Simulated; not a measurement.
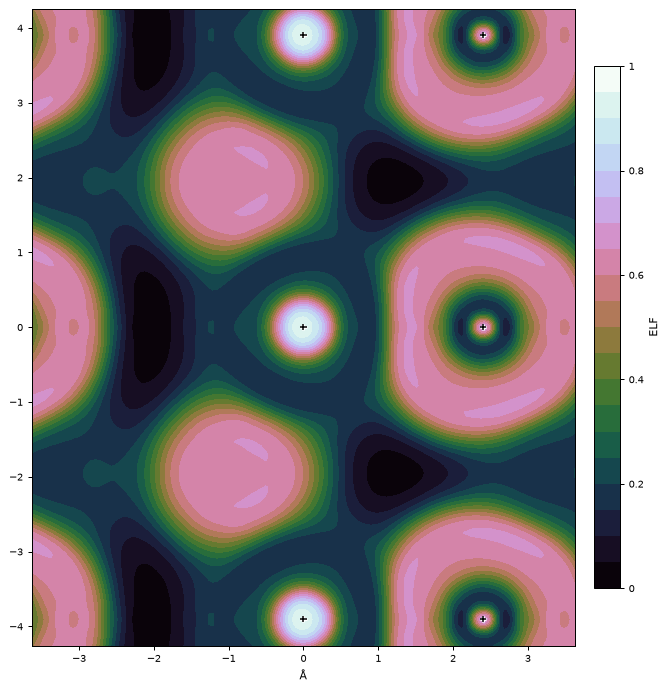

The ELF on a plane through atoms (crosses mark nuclei in the plane).

Level of theory: DFT, PBEsol, PAW with the program's default frozen-core files, scalar-relativistic; relaxation of cell and atoms.

Candidates:
A. InP, a = 5.88 Å, b = 5.88 Å, c = 5.88 Å, α = 90.00°, β = 90.00°, γ = 90.00°. Space group F-43m.
B. CuI, a = 3.91 Å, b = 3.91 Å, c = 6.56 Å, α = 90.00°, β = 90.00°, γ = 120.00°. Space group P6₃mc; computed pressure about 15 GPa in this cell; computed without spin polarisation.
C. KLuS$_{2}$, a = 3.77 Å, b = 3.77 Å, c = 20.84 Å, α = 90.00°, β = 90.00°, γ = 120.00°. Space group R-3m; computed pressure about 7 GPa in this cell.

> Which candidate gave the map?

Candidate B: CuI on the (11̄0) plane of the conventional cell, which holds Cu and I. Cu–I (2.40 Å): the ELF is about 0.50 at the midpoint.

Run times: 3 timed runs behind this (PBEsol relaxation; inputs of 2 to 4 atoms) took 3.7 to 38 s of wall time each, on 1 to 2 threads of Intel Xeon 6975P-C (Granite Rapids) or Intel Xeon Platinum 8488C (Sapphire Rapids). The hosts were shared, and the program was a development build.
